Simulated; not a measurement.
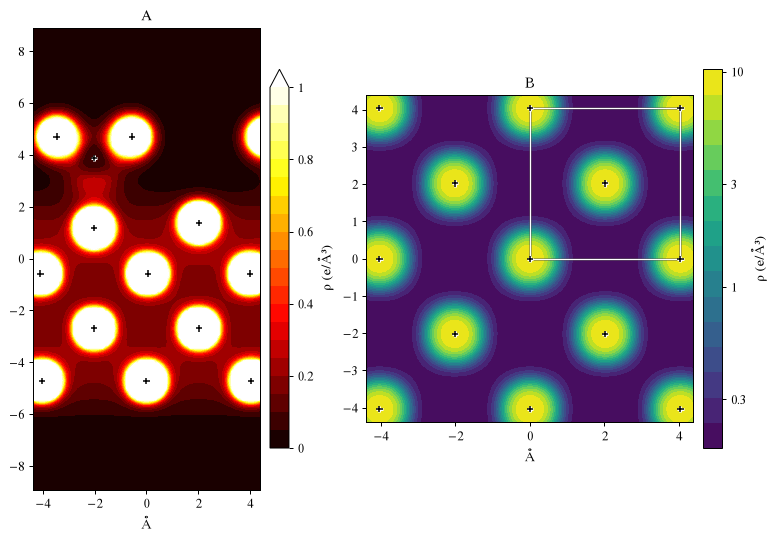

The valence electron density of 2 systems, each on a plane through atoms (crosses mark nuclei in the plane).

Level of theory: DFT PBE+D3(BJ), scalar-relativistic, plane waves, PAW.

System 1: Ti₁₆AlF₂ (slab), the (110) plane of the calculation cell, a cut from vacuum to vacuum. Relaxed with some atoms held in place (force components of up to 0.6 eV/Å remain on those); computed without spin polarisation.

System 2: Ti, the (100) plane of the conventional cell. Space group Fm-3m; computed without spin polarisation.

```
Ti
1.0
     4.03778    0.00000    0.00000
     0.00000    4.03778    0.00000
     0.00000    0.00000    4.03778
Ti
4
Direct
  0.00000 0.00000 0.00000
  0.50000 0.50000 0.00000
  0.50000 0.00000 0.50000
  0.00000 0.50000 0.50000
```

**Match each panel to its system.**

Panel A is system 1, Ti₁₆AlF₂: the plane holds Ti, Al and F. Al–F (1.67 Å): the density is about 0.85 e/Å³ at the midpoint. Panel B is system 2, Ti: the plane holds Ti. Ti–Ti (2.86 Å): ρ is about 0.2 e/Å³ halfway.

Wall time of the runs: PBE+D3(BJ) cell relaxation, 2.9 s on 4 threads of Intel Xeon at 2.7 GHz; PBE+D3(BJ) relaxation (19 atoms), 2.5 min on 4 threads of AMD EPYC 9R45 (Zen 5). Each time covers all that its run computed. The hosts were shared, and the program was a development build.
